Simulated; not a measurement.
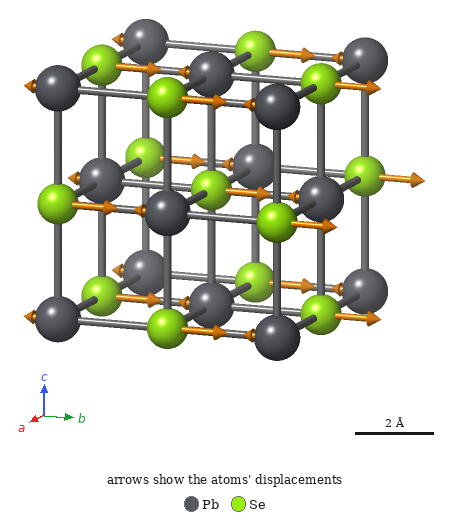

One vibrational mode of a crystal of PbSe at the zone centre. Displacements are drawn as orange arrows; their common scale and sign are arbitrary. Style: ball-and-stick. Shown: the conventional cell (4 times the calculation's cell), slightly off an axis. Lengths and directions refer to the drawn axes.

Computed with DFT PBEsol, scalar-relativistic, plane waves, PAW.

Input
```yaml
crystal:
  lattice:
    - [0.0, 3.0515521522, 3.0515521522]
    - [3.0515521522, 0.0, 3.0515521522]
    - [3.0515521522, 3.0515521522, 0.0]
  atoms:
    - { symbol: Pb, position: [0.0, 0.0, 0.0] }
    - { symbol: Se, position: [0.5, 0.5, 0.5] }
basis:
  ecutwfc: 420
kpoints:
  mp_grid: { grid: [10, 10, 10] }
hamiltonian:
  xc: pbesol
scf:
  occupations: { method: gaussian, width: 0.01 }
output:
  eigenvalues: true
phonons:
  method: dfpt
  eigenvectors: true
```

Run as
```bash
dft run input.yaml --threads 1 --pin off --max-ram 4096MiB --backend cpu --events-out ev --progress --plain --runs-dir out
```

Frequencies are those without the non-analytic (LO–TO) term.

> Describe the mode and give its frequency.

This is the T₁u mode (triply degenerate; one member of the set is drawn) at 45 cm⁻¹, the only optical level, infrared-active by symmetry. The Se sublattice moves against the Pb sublattice, along b; it stretches short Pb–Se bonds (3.05 Å); the kinetic energy is shared as Se 72 %, Pb 28 %.

Time and hardware: the PBEsol phonon run behind this took 24 s of wall time on one thread of Intel Xeon Platinum 8488C (Sapphire Rapids), with a peak memory of 0.65 GiB. The host was shared, and the program was a development build.
